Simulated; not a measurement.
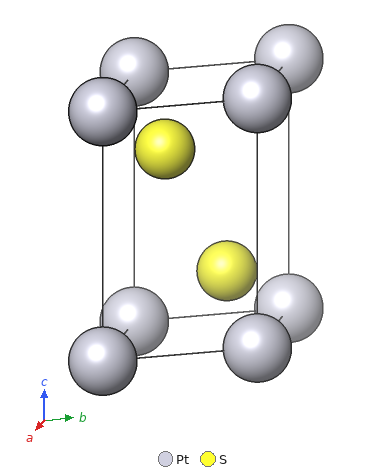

We look at a spheres-only model of the crystal slightly off an axis. Lines trace the edges of the simulation cell.

Full input:
```yaml
crystal:
  lattice:
    - [3.5478349487, 0.0, 0.0]
    - [-1.7739174743, 3.072515194, 0.0]
    - [0.0, 0.0, 5.595692226]
  atoms:
    - { symbol: Pt, position: [0.0, 0.0, 0.0] }
    - { symbol: S, position: [0.3333333333, 0.6666666667, 0.2204225226] }
    - { symbol: S, position: [0.6666666667, 0.3333333333, 0.7795774774] }
basis:
  ecutwfc: 500
  ecutrho_ratio: 4
kpoints:
  mp_grid: { grid: [8, 8, 4] }
  band_path:
    path:
      - [[0.0, 0.0, 0.0], [0.5, 0.0, 0.0], [0.33333333, 0.33333333, 0.0], [0.0, 0.0, 0.0], [0.0, 0.0, 0.5], [0.5, 0.0, 0.5], [0.33333333, 0.33333333, 0.5], [0.0, 0.0, 0.5]]
      - [[0.5, 0.0, 0.5], [0.5, 0.0, 0.0]]
      - [[0.33333333, 0.33333333, 0.5], [0.33333333, 0.33333333, 0.0]]
    npoints: 14
hamiltonian:
  xc: r2scan
scf:
  occupations: { method: gaussian, width: 0.05 }
  n_extra_bands: 12
output:
  forces: true
  stress: true
  eigenvalues: true
  populations: true
  dos: { projected: true, de: 0.02, nscf_kmesh: { grid: [12, 12, 6] } }
  bader: true
  write_density: true
  write_potential: true
  elf: true
  volumetric_format: npy
```
Run as:
```sh
dft run input.yaml --threads 4 --pin off --max-ram 7168MiB --backend cpu --events-out ev --progress --plain --runs-dir out
```

Calculation details: DFT r2SCAN, scalar-relativistic, plane waves, PAW; an energy cutoff of 500 eV, 8×8×4 k-mesh, Gaussian smearing of 0.05 eV, no spin polarisation.

### How charged are the atoms, by the Bader scheme?

Pt +0.54 e; S -0.27 e.

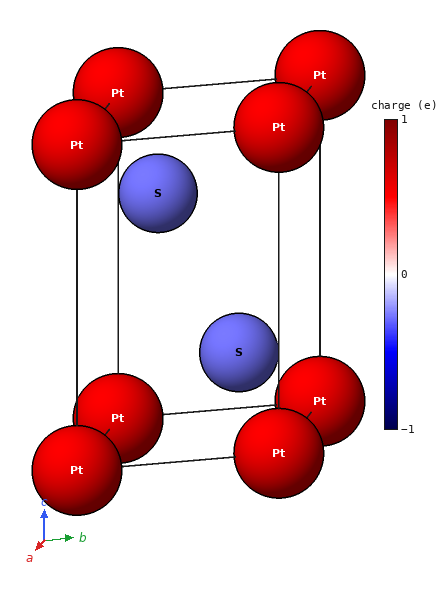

The atoms coloured by those charges.

The structure was taken from a structure as deposited in the Crystallography Open Database. Earlier steps of the study, as a rule a relaxation of our own, may have changed the cell and positions, so they can lie some per cent off the listed ones. An electronic-structure calculation with the program was run on it.

Time and hardware: the r2SCAN single point behind this (3 atoms in its input) took 11 s (wall time) on 4 threads of Arm Neoverse V2, with a peak memory of 0.51 GiB. The host was shared, and the program was a development build.
